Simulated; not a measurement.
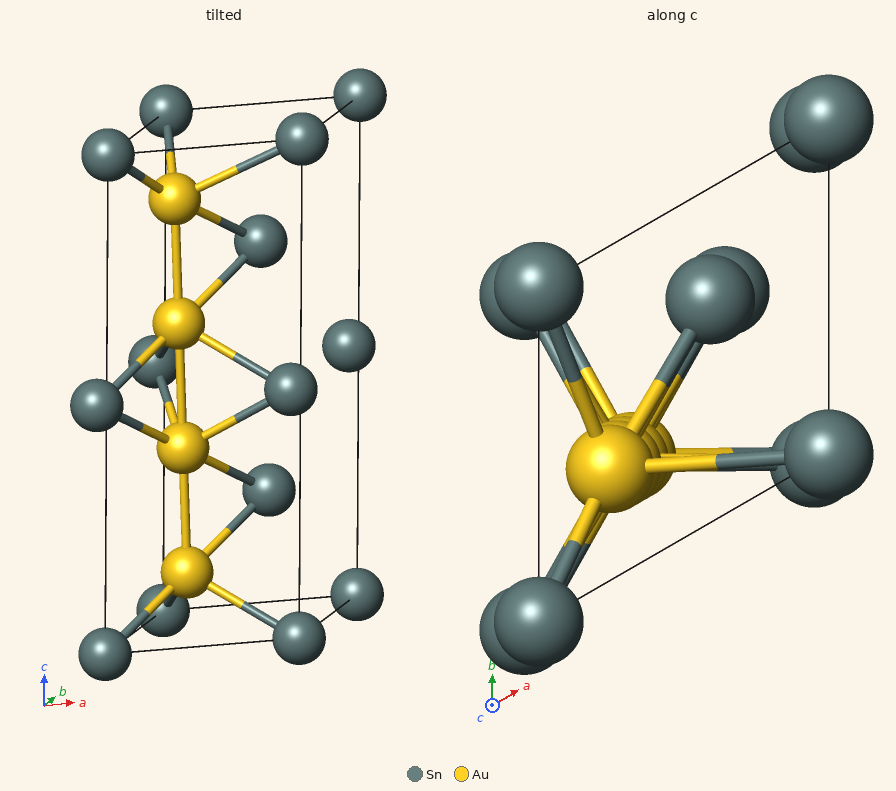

Crystal structure, ball-and-stick style, seen slightly off an axis and along the c axis. The edges of the unit cell are marked.

Bonds shown: Au–Au up to 3.11 Å, Au–Sn up to 3.21 Å (cut-off distances).

Q: Count the atoms and give the formula.

A: SnAu. The cell holds 4 Sn, 4 Au, counting shared atoms by their share.

Q: What pseudo-symmetry does the cell have?

A: It is a distorted form of a primitive hexagonal structure, space group P6_3/mmc (No. 194) within 0.45 Å: nickel arsenide (NiAs) type.

The structure comes from a structure as deposited in the Crystallography Open Database. The cell was then strained or its atoms displaced on purpose. It was set up as input for a calculation with the program.

The PBEsol single point behind this (8 atoms in its input) was stopped at its time limit after 4.9 min of wall time on 2 threads of Arm Neoverse V1, with a peak memory of 3 GiB. The host was shared with other jobs. The program was a development build.
